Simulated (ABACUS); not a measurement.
**Electronic-structure run, with input and output: BaMn2As2 (part 2 of 4)**

The same run, continued: BaMn2As2 (I4/mmm, 5 atoms in the cell); Kohn-Sham DFT of a periodic cell, LDA, DFT+U, PseudoDojo NC SR 0.4.1 LDA standard, spin-polarised (ABACUS 3.10.1); cutoff 1360.57 eV, 4×4×4 k-mesh, fermi-dirac of 0.05 eV, collinear spins. The structure derives from a Materials Project entry. It belongs to a series of runs on one base structure; here: hubbard_u = 2.

Geometry of the input (Å; fractional positions):
```
-2.1318  2.1318  6.6905
2.1318  -2.1318  6.6905
2.1318  2.1318  -6.6905
Ba 0.0000  0.0000  0.0000
As 0.3619  0.3619  0.0000
As 0.6381  0.6381  -0.0000
Mn 0.2500  0.7500  0.5000
Mn 0.7500  0.2500  0.5000
```

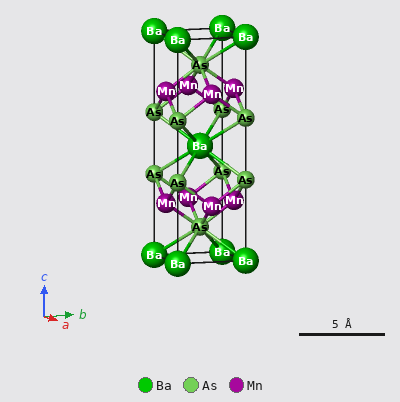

**Figure 1.** The structure (ball-and-stick view of the cell 2 times as large as that of the calculation, set on its symmetry axes, seen slightly off an axis). An atom can appear more than once, as a periodic image.

## What the program printed, continued
```
 LCAO ALGORITHM --------------- ION=   1  ELEC=   5--------------------------------
//=========================L(S)DA+U===========================//
atom_type=2  L=2  chi=0    U=2.000000eV
Local occupation matrices
atoms  3
L  2
zeta  0
eigenvalues  0
  0.92713050  0.90036886  0.90036886  0.90330867  0.92173573  4.55291262
eigenvalues  1
  0.03857037  0.09514416  0.09514416  0.09002690  0.15271512  0.47160070
atomic mag: 3 4.08131191
atoms  4
L  2
zeta  0
eigenvalues  0
  0.92713050  0.90036886  0.90036886  0.90330867  0.92173573  4.55291262
eigenvalues  1
  0.03857037  0.09514416  0.09514416  0.09002690  0.15271512  0.47160070
atomic mag: 4 4.08131191
//=======================================================//
          total magnetism (Bohr mag/cell) = 8.70168022
       absolute magnetism (Bohr mag/cell) = 8.97775438
                        nelec for spin up = 39.35084011
                      nelec for spin down = 30.64915989

 Density error is 0.007825052075
----------------------------------------------------------
     Energy           Rydberg                 eV
----------------------------------------------------------
 E_KohnSham     -915.2804874045      -12453.0298969180
 E_Harris       -915.4176192566      -12454.8956714848
 E_Fermi        0.7615938584         10.3620160358
----------------------------------------------------------

 LCAO ALGORITHM --------------- ION=   1  ELEC=   6--------------------------------
//=========================L(S)DA+U===========================//
atom_type=2  L=2  chi=0    U=2.000000eV
Local occupation matrices
atoms  3
L  2
zeta  0
eigenvalues  0
  0.92724039  0.90055448  0.90055448  0.90352739  0.92146545  4.55334219
eigenvalues  1
  0.04112515  0.10227545  0.10227545  0.09523239  0.12136550  0.46227394
atomic mag: 3 4.09106825
atoms  4
L  2
zeta  0
eigenvalues  0
  0.92724039  0.90055448  0.90055448  0.90352739  0.92146545  4.55334219
eigenvalues  1
  0.04112515  0.10227545  0.10227545  0.09523239  0.12136550  0.46227394
atomic mag: 4 4.09106825
//=======================================================//
          total magnetism (Bohr mag/cell) = 8.67660154
       absolute magnetism (Bohr mag/cell) = 8.97278956
                        nelec for spin up = 39.33830077
                      nelec for spin down = 30.66169923

 Density error is 0.005336244502
----------------------------------------------------------
     Energy           Rydberg                 eV
----------------------------------------------------------
 E_KohnSham     -915.2805452720      -12453.0306842457
 E_Harris       -915.7464054698      -12459.3690374070
 E_Fermi        0.7626754926         10.3767324242
----------------------------------------------------------

 LCAO ALGORITHM --------------- ION=   1  ELEC=   7--------------------------------
//=========================L(S)DA+U===========================//
atom_type=2  L=2  chi=0    U=2.000000eV
Local occupation matrices
atoms  3
L  2
zeta  0
eigenvalues  0
  0.92705065  0.90008812  0.90008812  0.90343286  0.92135762  4.55201738
eigenvalues  1
  0.04231761  0.10640876  0.10640876  0.09852180  0.10609146  0.45974840
atomic mag: 3 4.09226899
atoms  4
L  2
zeta  0
eigenvalues  0
  0.92705065  0.90008812  0.90008812  0.90343286  0.92135762  4.55201738
eigenvalues  1
  0.04231761  0.10640876  0.10640876  0.09852180  0.10609146  0.45974840
atomic mag: 4 4.09226899
//=======================================================//
          total magnetism (Bohr mag/cell) = 8.66863277
       absolute magnetism (Bohr mag/cell) = 8.96780815
                        nelec for spin up = 39.33431639
                      nelec for spin down = 30.66568361

 Density error is 0.002574108238
----------------------------------------------------------
     Energy           Rydberg                 eV
----------------------------------------------------------
 E_KohnSham     -915.2806005180      -12453.0314359059
 E_Harris       -915.1122221311      -12450.7405304241
 E_Fermi        0.7615078192         10.3608454125
----------------------------------------------------------

 LCAO ALGORITHM --------------- ION=   1  ELEC=   8--------------------------------
//=========================L(S)DA+U===========================//
atom_type=2  L=2  chi=0    U=2.000000eV
Local occupation matrices
atoms  3
L  2
zeta  0
eigenvalues  0
  0.92754137  0.90092814  0.90092814  0.90464812  0.92266326  4.55670905
eigenvalues  1
  0.04255730  0.10896976  0.10896976  0.10114890  0.10480611  0.46645183
atomic mag: 3 4.09025721
atoms  4
L  2
zeta  0
eigenvalues  0
  0.92754137  0.90092814  0.90092814  0.90464812  0.92266326  4.55670905
eigenvalues  1
  0.04255730  0.10896976  0.10896976  0.10114890  0.10480611  0.46645183
atomic mag: 4 4.09025721
//=======================================================//
          total magnetism (Bohr mag/cell) = 8.66796739
       absolute magnetism (Bohr mag/cell) = 8.96839438
                        nelec for spin up = 39.33398369
                      nelec for spin down = 30.66601631

 Density error is 0.001082357496
----------------------------------------------------------
     Energy           Rydberg                 eV
----------------------------------------------------------
 E_KohnSham     -915.2806289839      -12453.0318232055
 E_Harris       -915.3756421755      -12454.3245439959
 E_Fermi        0.7622158234         10.3704783044
----------------------------------------------------------

 LCAO ALGORITHM --------------- ION=   1  ELEC=   9--------------------------------
//=========================L(S)DA+U===========================//
atom_type=2  L=2  chi=0    U=2.000000eV
Local occupation matrices
atoms  3
L  2
zeta  0
eigenvalues  0
  0.92697608  0.89998581  0.89998581  0.90400227  0.92215409  4.55310406
eigenvalues  1
  0.04207894  0.10793757  0.10793757  0.10062772  0.10451983  0.46310163
atomic mag: 3 4.09000243
atoms  4
L  2
zeta  0
eigenvalues  0
  0.92697608  0.89998581  0.89998581  0.90400227  0.92215409  4.55310406
eigenvalues  1
  0.04207894  0.10793757  0.10793757  0.10062772  0.10451983  0.46310163
atomic mag: 4 4.09000243
//=======================================================//
          total magnetism (Bohr mag/cell) = 8.66840817
       absolute magnetism (Bohr mag/cell) = 8.96833504
                        nelec for spin up = 39.33420408
                      nelec for spin down = 30.66579592

 Density error is 0.000288499204
----------------------------------------------------------
     Energy           Rydberg                 eV
----------------------------------------------------------
 E_KohnSham     -915.3293298535      -12453.6944325292
 E_Harris       -915.2806397673      -12453.0319699209
 E_Fermi        0.7619870060         10.3673650830
----------------------------------------------------------

 LCAO ALGORITHM --------------- ION=   1  ELEC=  10--------------------------------
//=========================L(S)DA+U===========================//
atom_type=2  L=2  chi=0    U=2.000000eV
Local occupation matrices
atoms  3
L  2
zeta  0
eigenvalues  0
  0.92709489  0.90020833  0.90020833  0.90428664  0.92247296  4.55427115
eigenvalues  1
  0.04205868  0.10791761  0.10791761  0.10088896  0.10596675  0.46474962
atomic mag: 3 4.08952153
atoms  4
L  2
zeta  0
eigenvalues  0
  0.92709489  0.90020833  0.90020833  0.90428664  0.92247296  4.55427115
eigenvalues  1
  0.04205868  0.10791761  0.10791761  0.10088896  0.10596675  0.46474962
atomic mag: 4 4.08952153
//=======================================================//
          total magnetism (Bohr mag/cell) = 8.67514710
       absolute magnetism (Bohr mag/cell) = 8.97511443
                        nelec for spin up = 39.33757355
                      nelec for spin down = 30.66242645

 Density error is 0.000492547915
----------------------------------------------------------
     Energy           Rydberg                 eV
----------------------------------------------------------
 E_KohnSham     -915.2806287669      -12453.0318202526
 E_Harris       -915.4868987596      -12455.8382674795
 E_Fermi        0.7625824381         10.3754663530
----------------------------------------------------------

 LCAO ALGORITHM --------------- ION=   1  ELEC=  11--------------------------------
//=========================L(S)DA+U===========================//
atom_type=2  L=2  chi=0    U=2.000000eV
Local occupation matrices
atoms  3
L  2
zeta  0
eigenvalues  0
  0.92706016  0.90033000  0.90033000  0.90432285  0.92317274  4.55521574
eigenvalues  1
  0.04210827  0.10770438  0.10770438  0.10075331  0.10473502  0.46300536
atomic mag: 3 4.09221039
atoms  4
L  2
zeta  0
eigenvalues  0
  0.92706016  0.90033000  0.90033000  0.90432285  0.92317274  4.55521574
eigenvalues  1
  0.04210827  0.10770438  0.10770438  0.10075331  0.10473502  0.46300536
atomic mag: 4 4.09221039
//=======================================================//
          total magnetism (Bohr mag/cell) = 8.67188410
       absolute magnetism (Bohr mag/cell) = 8.97194141
                        nelec for spin up = 39.33594205
                      nelec for spin down = 30.66405795

 Density error is 0.000225824164
----------------------------------------------------------
     Energy           Rydberg                 eV
----------------------------------------------------------
 E_KohnSham     -915.2806324230      -12453.0318699964
 E_Harris       -915.3344249089      -12453.7637543147
 E_Fermi        0.7622275782         10.3706382365
----------------------------------------------------------

 LCAO ALGORITHM --------------- ION=   1  ELEC=  12--------------------------------
//=========================L(S)DA+U===========================//
atom_type=2  L=2  chi=0    U=2.000000eV
Local occupation matrices
atoms  3
L  2
zeta  0
eigenvalues  0
  0.92709478  0.90031795  0.90031795  0.90431747  0.92291976  4.55496792
eigenvalues  1
  0.04212127  0.10776059  0.10776059  0.10077954  0.10485423  0.46327621
atomic mag: 3 4.09169171
atoms  4
L  2
zeta  0
eigenvalues  0
  0.92709478  0.90031795  0.90031795  0.90431747  0.92291976  4.55496792
eigenvalues  1
  0.04212127  0.10776059  0.10776059  0.10077954  0.10485423  0.46327621
atomic mag: 4 4.09169171
//=======================================================//
          total magnetism (Bohr mag/cell) = 8.67032498
       absolute magnetism (Bohr mag/cell) = 8.97049766
                        nelec for spin up = 39.33516249
                      nelec for spin down = 30.66483751

 Density error is 0.000150853171
----------------------------------------------------------
     Energy           Rydberg                 eV
----------------------------------------------------------
 E_KohnSham     -915.2806318212      -12453.0318618082
 E_Harris       -915.3019480580      -12453.3218840892
 E_Fermi        0.7621460226         10.3695286148
----------------------------------------------------------

 LCAO ALGORITHM --------------- ION=   1  ELEC=  13--------------------------------
//=========================L(S)DA+U===========================//
atom_type=2  L=2  chi=0    U=2.000000eV
Local occupation matrices
atoms  3
L  2
zeta  0
eigenvalues  0
  0.92713219  0.90029633  0.90029633  0.90431500  0.92247852  4.55451837
eigenvalues  1
  0.04213642  0.10784855  0.10784855  0.10081420  0.10532571  0.46397343
atomic mag: 3 4.09054494
atoms  4
L  2
zeta  0
eigenvalues  0
  0.92713219  0.90029633  0.90029633  0.90431500  0.92247852  4.55451837
eigenvalues  1
  0.04213642  0.10784855  0.10784855  0.10081420  0.10532571  0.46397343
atomic mag: 4 4.09054494
//=======================================================//
          total magnetism (Bohr mag/cell) = 8.66917975
       absolute magnetism (Bohr mag/cell) = 8.96945741
                        nelec for spin up = 39.33458987
                      nelec for spin down = 30.66541013

 Density error is 0.000073034419
----------------------------------------------------------
     Energy           Rydberg                 eV
----------------------------------------------------------
 E_KohnSham     -915.2806319221      -12453.0318631813
 E_Harris       -915.2937517731      -12453.2103679117
 E_Fermi        0.7621208036         10.3691854934
----------------------------------------------------------

 LCAO ALGORITHM --------------- ION=   1  ELEC=  14--------------------------------
//=========================L(S)DA+U===========================//
atom_type=2  L=2  chi=0    U=2.000000eV
Local occupation matrices
atoms  3
L  2
zeta  0
eigenvalues  0
  0.92713672  0.90029161  0.90029161  0.90430877  0.92235466  4.55438338
eigenvalues  1
  0.04214482  0.10786148  0.10786148  0.10080647  0.10556776  0.46424201
atomic mag: 3 4.09014136
atoms  4
L  2
zeta  0
eigenvalues  0
  0.92713672  0.90029161  0.90029161  0.90430877  0.92235466  4.55438338
eigenvalues  1
  0.04214482  0.10786148  0.10786148  0.10080647  0.10556776  0.46424201
atomic mag: 4 4.09014136
//=======================================================//
          total magnetism (Bohr mag/cell) = 8.66872557
       absolute magnetism (Bohr mag/cell) = 8.96902408
                        nelec for spin up = 39.33436279
                      nelec for spin down = 30.66563721

 Density error is 0.000042424241
----------------------------------------------------------
     Energy           Rydberg                 eV
----------------------------------------------------------
 E_KohnSham     -915.2806318916      -12453.0318627664
 E_Harris       -915.2868830841      -12453.1169146039
 E_Fermi        0.7621026704         10.3689387784
----------------------------------------------------------

 LCAO ALGORITHM --------------- ION=   1  ELEC=  15--------------------------------
//=========================L(S)DA+U===========================//
atom_type=2  L=2  chi=0    U=2.000000eV
Local occupation matrices
atoms  3
L  2
zeta  0
eigenvalues  0
  0.92713073  0.90025701  0.90025701  0.90425900  0.92238629  4.55429005
eigenvalues  1
  0.04213200  0.10784205  0.10784205  0.10074960  0.10606188  0.46462759
atomic mag: 3 4.08966246
atoms  4
L  2
zeta  0
eigenvalues  0
  0.92713073  0.90025701  0.90025701  0.90425900  0.92238629  4.55429005
eigenvalues  1
  0.04213200  0.10784205  0.10784205  0.10074960  0.10606188  0.46462759
atomic mag: 4 4.08966246
//=======================================================//
          total magnetism (Bohr mag/cell) = 8.66834732
       absolute magnetism (Bohr mag/cell) = 8.96863257
                        nelec for spin up = 39.33417366
                      nelec for spin down = 30.66582634

 Density error is 0.000009084084
----------------------------------------------------------
     Energy           Rydberg                 eV
----------------------------------------------------------
 E_KohnSham     -915.2806319455      -12453.0318634996
 E_Harris       -915.2810018558      -12453.0368963874
 E_Fermi        0.7620853806         10.3687035383
----------------------------------------------------------
```

The LDA+U band structure behind this (5 atoms in its input) took 63 s of wall time on 4 MPI ranks of Intel Xeon 6975P-C (Granite Rapids). Launch command: `OMP_NUM_THREADS=1 mpirun -np 4 abacus > log`. The host was shared with other jobs, which can slow a run.
